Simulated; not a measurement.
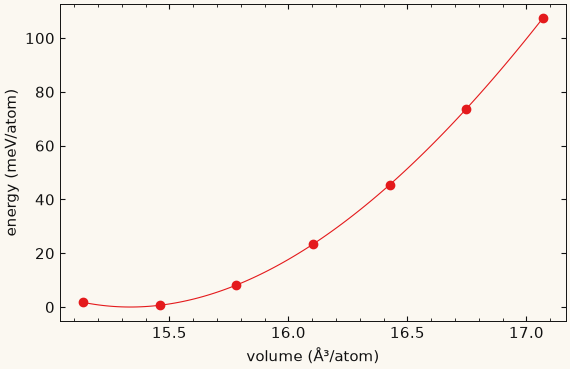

Plotted: energy against volume.

How it was computed, with an electronic-structure code: all-electron LAPW DFT, no spin polarisation; energies at scaled volumes of the given cell, shape and fractions fixed, counted from the fit's minimum, third-order Birch-Murnaghan fit. Level: LDA.

**For which of these solids was it computed?**
A. Al, Im-3m (No. 229)
B. NbP, I4_1md (No. 109)
C. I, Cmce (No. 64)

B, NbP: energy from 1 meV/atom to 107 meV/atom, V0 15.34 Å³/atom, B0 213 GPa. The others give: I, energy from 0.15 meV/atom to 28.25 meV/atom, V0 41.19 Å³/atom, B0 28.1 GPa; Al, energy from 0.16 meV/atom to 18.42 meV/atom, V0 16.22 Å³/atom, B0 74 GPa.

For I, limits of the calculation: the atomic fractions, and in a volume scan the shape, are frozen while scaling, which makes layered, chain and framework solids too stiff.

For NbP, limits of the calculation: the atomic fractions, and in a volume scan the shape, are frozen while scaling, which makes layered, chain and framework solids too stiff.

Time and hardware: 3 timed runs behind this (LDA equation of state) needed 13 s to 9.8 min of wall time each, on 1 to 2 threads of Arm Neoverse V1 or Arm Neoverse V2. The hosts were shared, so the times are rough. The program was a development build.
